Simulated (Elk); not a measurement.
System EuO (space group Fm-3m, No. 225); source of the atomic positions: a calculation's input that goes back to an entry of the Crystallography Open Database (an earlier step may have relaxed or displaced it).

```cif
data_structure
_symmetry_space_group_name_H-M 'Fm-3m'
_symmetry_Int_Tables_number 225
_cell_length_a 5.1439
_cell_length_b 5.1439
_cell_length_c 5.1439
_cell_angle_alpha 90.000
_cell_angle_beta 90.000
_cell_angle_gamma 90.000
_cell_volume 136.11
loop_
_atom_site_label
_atom_site_type_symbol
_atom_site_symmetry_multiplicity
_atom_site_Wyckoff_symbol
_atom_site_fract_x
_atom_site_fract_y
_atom_site_fract_z
_atom_site_occupancy
Eu1 Eu 4 a 0.00000 0.00000 0.00000 1
O1 O 4 b 0.50000 0.00000 0.00000 1
```

Bonds are taken as Eu–O below 2.9 Å. The graph is simplified in the usual way: terminal and isolated atoms are pruned, two-connected atoms become edges.

Derive the underlying net.

The result is a uninodal 6-connected, three-periodic net: Eu and O are 6-connected nodes. It is the pcu net, known from NaCl, ReO3 and the B-X framework of perovskite. It is a single net, without interpenetration.

```json
{"node": "Eu and O", "links": "6", "point symbol": "4^12.6^3", "coordination sequence": "6 18 38 66 102"}
```

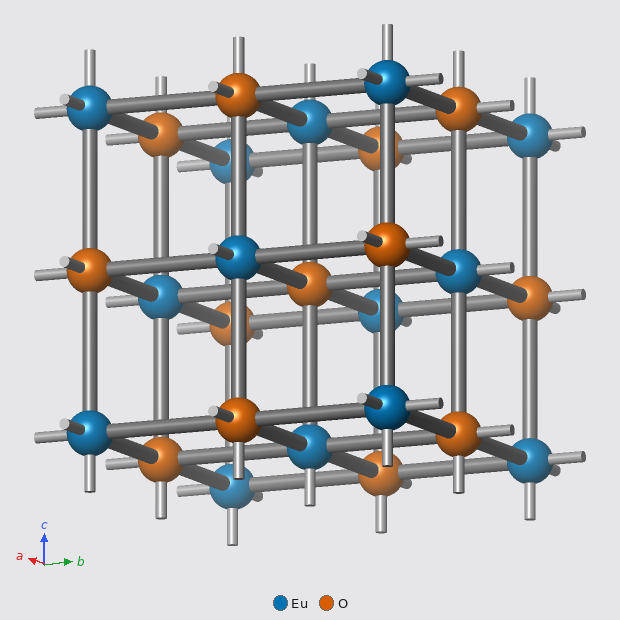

Nodes are coloured by element. Edges to nodes outside the piece are drawn as stubs.

The run behind this (2 atoms in its input) took 2.8 min of wall time on one thread (processor not recorded).
